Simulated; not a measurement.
The cell of HfI₃ (P6_3/mcm). Origin of the cell: coordinates from a relaxation with DFT PBE, scalar-relativistic, plane waves, PAW.

```cif
data_structure
_symmetry_space_group_name_H-M 'P 1'
_symmetry_Int_Tables_number 1
_cell_length_a 8.0447
_cell_length_b 8.0447
_cell_length_c 6.4864
_cell_angle_alpha 90.000
_cell_angle_beta 90.000
_cell_angle_gamma 120.000
_cell_volume 363.54
loop_
_atom_site_label
_atom_site_type_symbol
_atom_site_fract_x
_atom_site_fract_y
_atom_site_fract_z
_atom_site_occupancy
Hf1 Hf 0.00000 0.00000 0.00000 1
Hf2 Hf 0.00000 0.00000 0.50000 1
I1 I 0.29906 0.00000 0.25000 1
I2 I 0.70094 0.00000 0.75000 1
I3 I 0.00000 0.29906 0.25000 1
I4 I 0.29906 0.29906 0.75000 1
I5 I 0.00000 0.70094 0.75000 1
I6 I 0.70094 0.70094 0.25000 1
```

Take as void every point where the procrystal density (the sum of the densities of spherically averaged neutral Hartree-Fock atoms) is below 0.002 e/bohr³. From Rb on the atoms have core potentials, so only their outer electrons count. What do the voids look like?

The voids take about 15 % of the cell (55 Å³ of 363.5 Å³) and are bounded by about 170 Å² of surface per cell. Where they connect, they form a three-dimensional network.

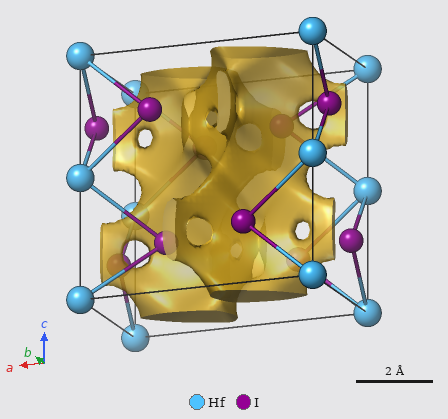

The voids drawn in 1×1×1 cells, view from a free direction. Pale faces close the region where the drawn box cuts it.

Run time: the PBE cell relaxation behind this (8 atoms in its input) needed 2.1 min on one thread of Intel Xeon Platinum 8259CL (Skylake/Cascade Lake), with a peak memory of 1 GiB. Launch command: `dft run input.yaml --threads 1 --pin off --max-ram 2560MiB --backend cpu --events-out ev --progress --plain --runs-dir out`. The host was shared, so the time is rough. The program was a development build.
